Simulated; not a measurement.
# Calculations on GeS$_{2}$

### Relaxation

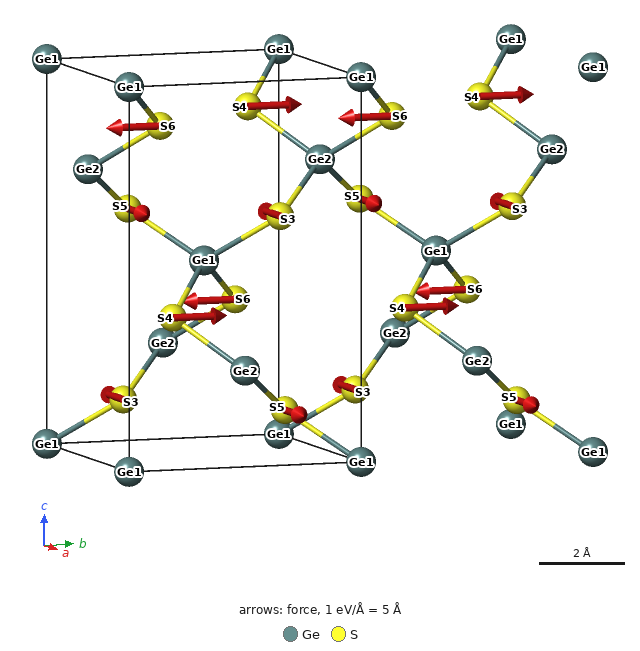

Starting geometry of solid GeS2 (set up in I-42d) with the computed forces as red arrows. A ball-and-stick model of the conventional cell (2 times the calculation's cell), repeated 1 × 2 × 1 with one cell outlined, seen slightly off an axis. Lengths and directions refer to the drawn axes.

Case: volume × 1.06, shape and atoms relaxed.

Computed with DFT r2SCAN, scalar-relativistic, plane waves, PAW. (plane-wave cutoff 500 eV; k-point mesh 6 × 6 × 6; occupations gaussian; smearing width 0.02 eV; no spin polarisation; cell relaxed at fixed volume; force threshold 0.01 eV/Å; at most 30 steps)

**What follows when this structure is relaxed?**

It isn't relaxed: the largest force vector, on S atoms, is 0.27 eV/Å. The atoms end up moving mostly along the starting forces (cosine between the two patterns 1.00). Over 4 accepted moves (5 points after the start) the energy falls by 3.1 meV per atom. The largest force component goes from 0.27 to 0.00038 eV/Å. The pressure goes from −2.41 to −1.15 GPa. At 1 point the geometry stayed and the basis and grid were re-selected for the new cell (energy shift of less than 0.05 meV per atom at most each time). The largest moves relative to the cell, 0.039 Å, are those of S3, S4, S5 and S6. S5 goes along +a. Ge stays in place. The drawn cell changes at constant volume: a = b 5.805 → 5.856 Å (+0.9 %), c 9.144 → 8.985 Å (−1.7 %). Some distances before and after: Ge1–S3 2.254 → 2.236 Å. The space group stays I-42d (No. 122).

### Relaxation

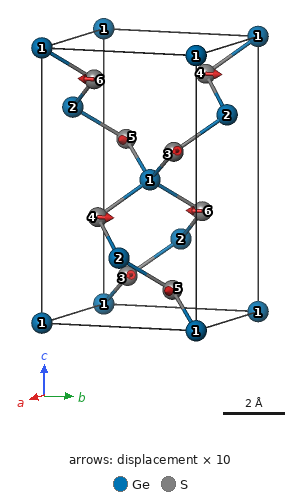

This is a relaxation of crystalline GeS2 (set up in I-42d). The starting structure is drawn; red arrows show the displacements (the part carried along by the change of the cell is left out), magnified 10 times.

The picture is a ball-and-stick view of the conventional cell (2 times the calculation's cell), seen slightly off an axis. Lengths and directions refer to the drawn axes.

Level of theory: DFT r2SCAN, scalar-relativistic, plane waves, PAW.

Input
```yaml
crystal:
  lattice:
    - [-2.74, 2.74, 4.5715]
    - [2.74, -2.74, 4.5715]
    - [2.74, 2.74, -4.5715]
  atoms:
    - { symbol: Ge, position: [0.0, 0.0, 0.0] }
    - { symbol: Ge, position: [0.75, 0.25, 0.5] }
    - { symbol: S, position: [0.375, 0.3637, 0.4887] }
    - { symbol: S, position: [0.6363, 0.125, 0.0113] }
    - { symbol: S, position: [0.875, 0.8863, 0.5113] }
    - { symbol: S, position: [0.1137, 0.625, 0.9887] }
basis:
  ecutwfc: 500
kpoints:
  mp_grid: { grid: [6, 6, 6] }
hamiltonian:
  xc: r2scan
scf:
  occupations: { method: gaussian, width: 0.02 }
output:
  forces: true
  stress: true
  eigenvalues: true
relax:
  adjacent_minimum: "off"
  f_tol: 0.005
  max_steps: 80
  cell: { stress_tol: 0.05 }
```

Command:
```bash
dft run input.yaml --threads 1 --pin off --max-ram 2560MiB --backend cpu --events-out ev --progress --plain --runs-dir out
```

**Which element moves most?**

Sulfur: up to 0.060 Å, against 0.000 Å for germanium.

**What did the optimiser do to the structure, and how much energy did it gain?**

Over 5 accepted moves (6 points after the start) the energy falls by 6.4 meV per atom. Largest force component: 0.16 eV/Å at the start, 0.001 eV/Å at the end. Pressure: 2.07 GPa at the start and 0.01 GPa at the end. At 1 point the geometry stayed and the basis and grid were re-selected for the new cell (energy shift of 0.3 meV per atom at most each time). The largest moves relative to the cell, 0.060 Å, are those of S3, S4, S5 and S6. S5 goes along +a. Ge stays in place. The volume changes by +5.9 %, with a = b 5.480 → 5.678 Å (+3.6 %), c 9.143 → 9.016 Å (−1.4 %). Some distances before and after: Ge1–S3 2.212 → 2.228 Å. The space group stays I-42d (No. 122). Cost: 2.3 min on 1 thread of Intel(R) Xeon(R) Platinum 8488C (Sapphire Rapids), with other jobs on the host, peak memory 0.91 GiB.

### A change

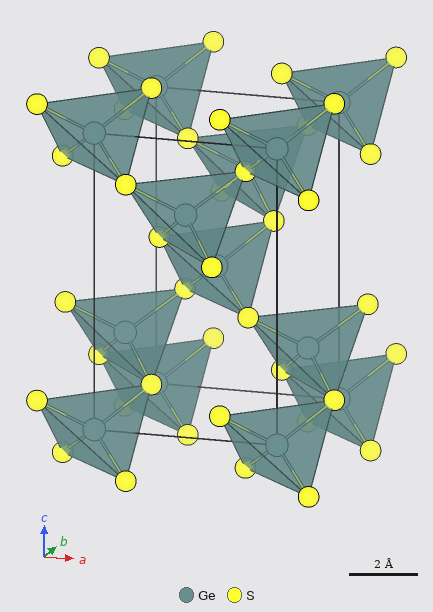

Reference structure: a crystal of GeS₂ (set up in I-42d). A polyhedral model of the conventional cell (2 times the calculation's cell), seen slightly off an axis. Lengths and directions refer to the drawn axes.

Method: DFT r2SCAN, scalar-relativistic, plane waves, PAW. Settings: plane-wave cutoff 500 eV; k-point mesh 6 × 6 × 6; occupations gaussian; smearing width 0.02 eV; no spin polarisation.

The variant: The volume is changed by −3.0 %. The cell's shape and the atoms are relaxed at that volume.

Question: Predict the response.

Answer: It costs 1.6 meV per atom. The pressure goes from 0.0 to 0.7 GPa. The drawn cell changes as follows: a = b 5.678 → 5.579 Å (−1.7 %), c 9.016 → 9.058 Å (+0.5 %); the volume changes by −3.0 %. The largest moves relative to the cell, 0.038 Å, are those of S atoms. Ge stays in place. The space group stays I-42d (No. 122).

The changed structure in the same view:

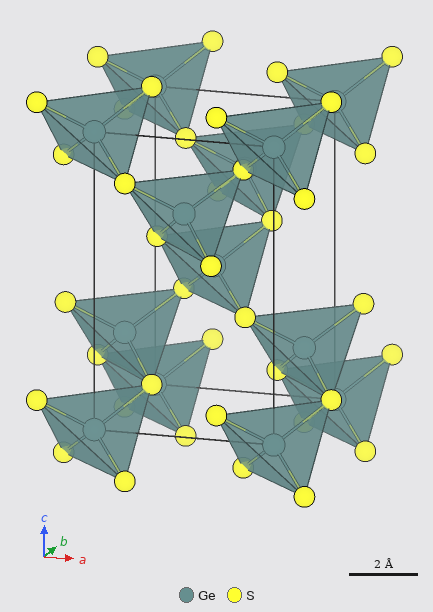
